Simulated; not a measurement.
# Single-point calculation of ZnS (part 1 of 2)

- system: ZnS (30 atoms in the cell)
- method: DFT PBE, scalar-relativistic, plane waves, PAW, no spin polarisation

The structure derives from a Materials Project entry. It belongs to a series of runs on one base structure; here: the perfect crystal in a cell of 30 atoms. Figures and captions count atoms from 1; the log counts them from 0 in places.

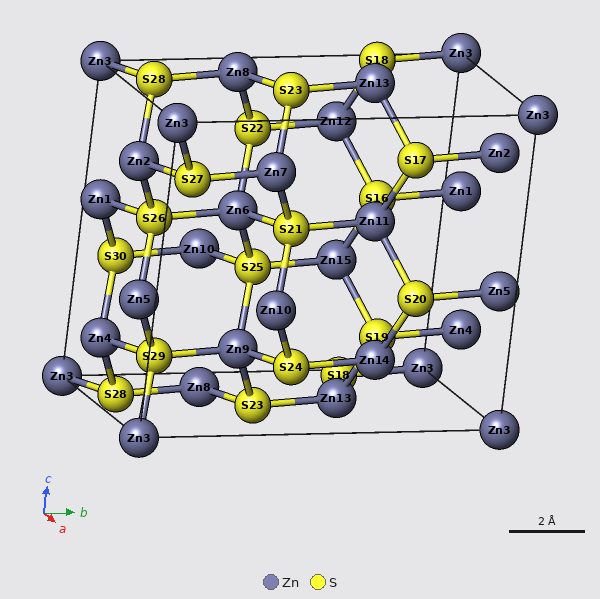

**Figure 1.** The structure as given in the input (ball-and-stick view of the cell of the calculation, seen slightly off an axis; atoms are numbered from 1 in the order of the input). An atom can appear more than once, as a periodic image.

The input:
```yaml
crystal:
  lattice:
    - [0.0, 6.6618213655, 0.0]
    - [0.0, 2.2206071218, -9.4492875734]
    - [-9.6155108966, 3.3309106827, 0.0]
  atoms:
    - { symbol: Zn, position: [0.199965906, 0.000102282, 0.6] }
    - { symbol: Zn, position: [0.599965906, 0.000102282, 0.8] }
    - { symbol: Zn, position: [0.999965906, 0.000102282, 0.0] }
    - { symbol: Zn, position: [0.399965906, 0.000102282, 0.2] }
    - { symbol: Zn, position: [0.799965906, 0.000102282, 0.4] }
    - { symbol: Zn, position: [0.4222538459, 0.3332384622, 0.6] }
    - { symbol: Zn, position: [0.8222538459, 0.3332384622, 0.8] }
    - { symbol: Zn, position: [0.2222538459, 0.3332384622, 0.0] }
    - { symbol: Zn, position: [0.6222538459, 0.3332384622, 0.2] }
    - { symbol: Zn, position: [0.0222538459, 0.3332384622, 0.4] }
    - { symbol: Zn, position: [0.6445320889, 0.6664037332, 0.6] }
    - { symbol: Zn, position: [0.0445320889, 0.6664037332, 0.8] }
    - { symbol: Zn, position: [0.4445320889, 0.6664037332, 0.0] }
    - { symbol: Zn, position: [0.8445320889, 0.6664037332, 0.2] }
    - { symbol: Zn, position: [0.2445320889, 0.6664037332, 0.4] }
    - { symbol: S, position: [0.2832951068, 0.7501146795, 0.6] }
    - { symbol: S, position: [0.6832951068, 0.7501146795, 0.8] }
    - { symbol: S, position: [0.0832951068, 0.7501146795, 0.0] }
    - { symbol: S, position: [0.4832951068, 0.7501146795, 0.2] }
    - { symbol: S, position: [0.8832951068, 0.7501146795, 0.4] }
    - { symbol: S, position: [0.7278530973, 0.416440708, 0.6] }
    - { symbol: S, position: [0.1278530973, 0.416440708, 0.8] }
    - { symbol: S, position: [0.5278530973, 0.416440708, 0.0] }
    - { symbol: S, position: [0.9278530973, 0.416440708, 0.2] }
    - { symbol: S, position: [0.3278530973, 0.416440708, 0.4] }
    - { symbol: S, position: [0.505425955, 0.0837221351, 0.6] }
    - { symbol: S, position: [0.905425955, 0.0837221351, 0.8] }
    - { symbol: S, position: [0.305425955, 0.0837221351, 0.0] }
    - { symbol: S, position: [0.705425955, 0.0837221351, 0.2] }
    - { symbol: S, position: [0.105425955, 0.0837221351, 0.4] }
basis:
  ecutwfc: 420
  xc_grid: 2
kpoints:
  mp_grid: { grid: [2, 2, 2], shift: [0.0, 0.0, 0.0] }
hamiltonian:
  xc: pbe
scf:
  occupations: { method: gaussian, width: 0.01 }
output:
  forces: true
  stress: true
  eigenvalues: true
  write_density: true
  write_potential: true
  elf: true
  volumetric_format: npy
```

Hardware: 4 threads of Intel Xeon (Granite Rapids), 32 GiB of memory available, shared host.

Launch command:
```bash
dft run input.yaml --threads 4 --pin off --max-ram 10240MiB --backend cpu --events-out ev --progress --plain --runs-dir out
```

What the program printed:
```
Engine: dft, x86_64-unknown-linux-gnu
Pseudopotentials: kind: paw
Pseudopotential: Zn, paw, valence charge 12, recommended cutoff 420 eV (normal), Zn.paw
Pseudopotential: S, paw, valence charge 6, recommended cutoff 420 eV (normal), S.paw
Functional definition: PBE
  parameter kappa = 0.804
  parameter beta = 0.06672455060314922
  exchange = pbe_x(kappa = kappa, mu = beta*pi^2/3)
  correlation = pbe_c(beta = beta)
Crystal: 30 atoms, lattice volume = 605.291 Å³
Basis set: ecut = 420 eV, 11811 PW (Γ), exchange–correlation on 90×144×144 points (8 copies of the dense FFT grid, shifted against one another)
Bands: 165, of which v1, the nominal top of the filled ones, is band 135 counted from 1 (134 counted from 0)
Symmetry: 10 space group operations
Space group: R3m (ITA 160), of the structure as read, at distance tolerance 8.5e-5 Å
k-points: 6 of 8
Non-local potential: Zn, projectors of the file, l = 0: 2, l = 1: 2, l = 2: 3, l = 3: 1
Non-local potential: S, projectors of the file, l = 0: 2, l = 1: 2, l = 2: 2
PAW form: soft (Blöchl's): semilocal exchange-correlation on the pseudo side does not see the compensation charge
PAW one-centre angular grid: Zn, 590 points (default); XC on 64 Gauss nodes
PAW one-centre angular grid: S, 110 points (default); XC on 64 Gauss nodes
Initial density: superposition of atomic densities (neutral atoms: chi_scale 0, normalization atom), corrected by the library's trained network
Initial wavefunctions: pseudopotential atomic-orbital guess
Functional: x = pbe(κ = 0.804, μ = 0.2195149727645171), c = pbe(β = 0.06672455060314922)
SCF iter   1: F=—  HF=-63340.883000 eV  |F-HF|=—  |Δ(HF+E_count)|=         —  Δρ=5.62e-4  dr2=3.94e-3  ethr=1.77e-3  ⟨swp⟩=6.0  Hψ=3953  notcnv=0  defer=44
preconditioner: auto → Resta (q_TF=auto, 2.385 Å⁻¹)  ε∞=6.5  [insulator: Δε(μ)=2.051 eV  Ē_g=10.543 eV  σ=0.010 eV  W_gap=1.00  n_scr=140 (ndim 8)  ℏωp=24.8 eV  f_vac=0.039  D(μ)=0.00/eV (n_scr^D=0)  ε∞_Penn≈6.5]
SCF iter   2: F=—  HF=-63340.886258 eV  |F-HF|=—  |Δ(HF+E_count)|=   3.26e-3  Δρ=3.72e-4  dr2=1.12e-3  ethr=1.46e-6  ⟨swp⟩=2.8  Hψ=2349  notcnv=0  defer=134
SCF iter   3: F=—  HF=-63340.886869 eV  |F-HF|=—  |Δ(HF+E_count)|=   6.10e-4  Δρ=2.64e-4  dr2=2.55e-4  ethr=4.16e-7  ⟨swp⟩=2.0  Hψ=1632  notcnv=0  defer=134
SCF iter   4: F=—  HF=-63340.886738 eV  |F-HF|=—  |Δ(HF+E_count)|=   1.30e-4  Δρ=5.84e-5  dr2=3.13e-5  ethr=9.44e-8  ⟨swp⟩=2.0  Hψ=1572  notcnv=0  defer=134
SCF iter   5: F=—  HF=-63340.887075 eV  |F-HF|=—  |Δ(HF+E_count)|=   3.37e-4  Δρ=2.68e-5  dr2=9.84e-6  ethr=1.16e-8  ⟨swp⟩=2.0  Hψ=1110  notcnv=0  defer=134
SCF iter   6: F=—  HF=-63340.887078 eV  |F-HF|=—  |Δ(HF+E_count)|=   2.33e-6  Δρ=8.56e-6  dr2=5.78e-7  ethr=3.64e-9  ⟨swp⟩=2.0  Hψ=1662  notcnv=0  defer=134
SCF iter   7: F=—  HF=-63340.887078 eV  |F-HF|=—  |Δ(HF+E_count)|=   5.89e-7  Δρ=7.01e-6  dr2=1.73e-7  ethr=3.70e-11  ⟨swp⟩=20.3  Hψ=9156  notcnv=0
SCF iter   8: F=-63340.887078 eV  HF=-63340.887078 eV  |F-HF|=2.41e-8  |Δ(HF+E_count)|=   8.38e-8  Δρ=1.85e-6  dr2=2.16e-8  ethr=3.70e-11  ⟨swp⟩=8.3  Hψ=6229  notcnv=0
SCF 1 converged in 8 iterations: F = -63340.887078 eV  dr2 = 2.16e-8
  greatest PAW one-centre occupation: 0.984 electrons in one spin orbital (limit 2), on the Zn atom at site 14 (counted from 0), in its partial waves of l = 2
```

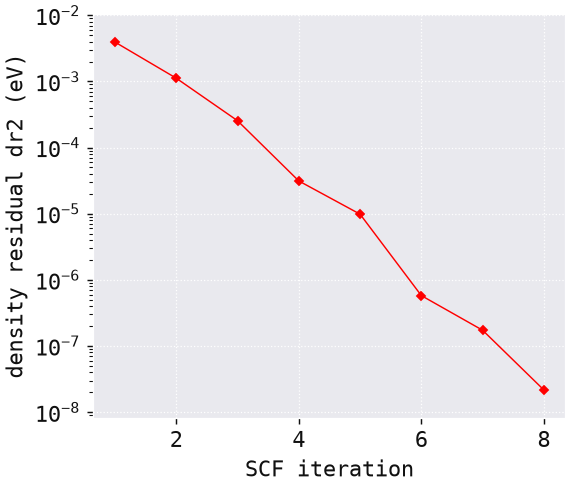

**Figure 2.** Convergence of the self-consistent field: density residual dr2 against the SCF iteration. The residual falls at every step.

```
SCF converged after 8 iterations
Free energy (F): -63340.887078 eV
Harris-Foulkes:  -63340.887078 eV  (|F-HF|=2.41e-8)
Internal energy: -63340.887078 eV  (E = F + TS)
E sigma→0 (E₀):  -63340.887078 eV
Fermi energy:    6.540215 eV
--- Per-component energies (eV) ---
  E_band       = 18.910468
  E_kinetic    = 3567.541806
  E_local      = -30864.681754  (includes V_loc(G=0)·N_el)
  E_nonlocal   = 9644.276797
  E_hartree    = 12901.076397
  E_xc         = -3511.577421
  E_vxc        = -2087.383188  (∫ρ·V_xc dr)
  E_paw        = -36432.255793  (= ΣΔE_a)
  E_vpaw       = -6042.993208  (= ΣTr[D̂ρ^β])
  E_aug_tail   = -0.005243  (compensation charges beyond the density's cutoff)
  E_ewald      = -18645.261867
  E_smearing   = -0.000000  (= −TS)
  E_closure    = 0.000000  (closes the sum)
  Σ components = -63340.887078   (vs F -63340.887078, Δ=0.00e0)
--- Forces (eV/Å), atoms counted from 1 ---
  atom   1  Zn    -0.00000000     0.00357120     0.00358147
  atom   2  Zn    -0.00000000     0.00357120     0.00358147
  atom   3  Zn    -0.00000000     0.00357120     0.00358147
  atom   4  Zn    -0.00000000     0.00357120     0.00358147
  atom   5  Zn    -0.00000000     0.00357120     0.00358147
  atom   6  Zn    -0.00000000     0.00374785     0.00501460
  atom   7  Zn    -0.00000000     0.00374785     0.00501460
  atom   8  Zn    -0.00000000     0.00374785     0.00501460
  atom   9  Zn    -0.00000000     0.00374785     0.00501460
  atom  10  Zn    -0.00000000     0.00374785     0.00501460
  atom  11  Zn     0.00000000    -0.00285165     0.00448393
  atom  12  Zn     0.00000000    -0.00285165     0.00448393
  atom  13  Zn     0.00000000    -0.00285165     0.00448393
  atom  14  Zn     0.00000000    -0.00285165     0.00448393
  atom  15  Zn     0.00000000    -0.00285165     0.00448393
  atom  16  S     -0.00000000     0.00096826    -0.00334775
  atom  17  S     -0.00000000     0.00096826    -0.00334775
  atom  18  S     -0.00000000     0.00096826    -0.00334775
  atom  19  S     -0.00000000     0.00096826    -0.00334775
  atom  20  S     -0.00000000     0.00096826    -0.00334775
  atom  21  S      0.00000000    -0.00211622    -0.00516317
  atom  22  S      0.00000000    -0.00211622    -0.00516317
  atom  23  S      0.00000000    -0.00211622    -0.00516317
  atom  24  S      0.00000000    -0.00211622    -0.00516317
  atom  25  S      0.00000000    -0.00211622    -0.00516317
  atom  26  S      0.00000000    -0.00331896    -0.00456450
  atom  27  S      0.00000000    -0.00331896    -0.00456450
  atom  28  S      0.00000000    -0.00331896    -0.00456450
  atom  29  S      0.00000000    -0.00331896    -0.00456450
  atom  30  S      0.00000000    -0.00331896    -0.00456450
  max |Σ_I F_I| component: 2.29e-5 eV/Å
--- Stress (GPa, compression-positive) ---
        0.027235       0.000000      -0.000000
        0.000000      -0.015628       0.006978
       -0.000000       0.006978      -0.053114
  P = ⅓ Tr σ = -0.0138 GPa (-0.138 kbar)
--- Band table (eV; the first three rows and the last of 6) ---
  k-point 0: bands = ["-7.4926", "-6.8598", "-6.8562", "-6.8562", "-6.8516", "-6.4684", "-6.4684", "-6.4603", "-6.4603", "-6.4570", "-6.4570", "-6.4534", "-6.4534", "-6.3131", "-6.3131", "-0.7440", "-0.7375", "-0.7369", "-0.6901", "-0.6901", "-0.6900", "-0.6900", "-0.6754", "-0.6749", "-0.6663", "-0.6658", "-0.6566", "-0.6566", "-0.6396", "-0.6396", "-0.6299", "-0.6299", "-0.6254", "-0.6254", "-0.5972", "-0.5972", "-0.5938", "-0.5857", "-0.5797", "-0.5797", "-0.5629", "-0.5629", "-0.5473", "-0.5473", "-0.5304", "-0.5304", "-0.5141", "-0.5141", "-0.5066", "-0.5066", "-0.4614", "-0.4614", "-0.4426", "-0.4426", "-0.4131", "-0.4131", "-0.4007", "-0.4007", "-0.3559", "-0.3559", "-0.3307", "-0.3307", "-0.2984", "-0.2983", "-0.2894", "-0.2894", "-0.2735", "-0.2735", "-0.2666", "-0.2666", "-0.2656", "-0.2656", "-0.2493", "-0.2493", "-0.2465", "-0.2464", "-0.2367", "-0.2367", "-0.2312", "-0.2312", "-0.1415", "-0.1415", "-0.1248", "-0.1248", "-0.0733", "-0.0733", "-0.0486", "-0.0486", "0.0146", "0.0146", "0.7611", "0.7611", "1.0279", "1.0279", "1.2858", "1.2858", "1.3288", "1.3288", "1.3683", "1.3683", "1.6859", "1.6967", "2.3329", "2.3329", "2.4370", "2.4370", "3.0199", "3.0199", "3.0960", "3.0960", "3.1475", "3.1475", "3.2432", "3.2432", "3.4218", "3.4218", "3.4723", "3.4723", "3.5681", "3.5681", "3.9918", "3.9918", "4.2068", "4.2068", "4.3469", "4.3469", "4.6641", "4.6641", "4.8551", "4.8567", "4.8609", "4.8626", "5.4613", "5.5110", "5.5129", "7.5676", "8.7636", "8.9130", "9.6869", "9.6869", "10.1006", "10.1006", "10.2833", "10.2833", "10.3983", "10.3983", "10.4757", "10.4757", "10.5128", "10.5128", "10.8289", "10.8289", "11.2179", "11.2179", "11.2872", "11.2872", "11.6586", "11.6586", "11.7454", "11.7454", "11.8320", "11.8321", "12.0004", "12.0220", "12.0220"]
```
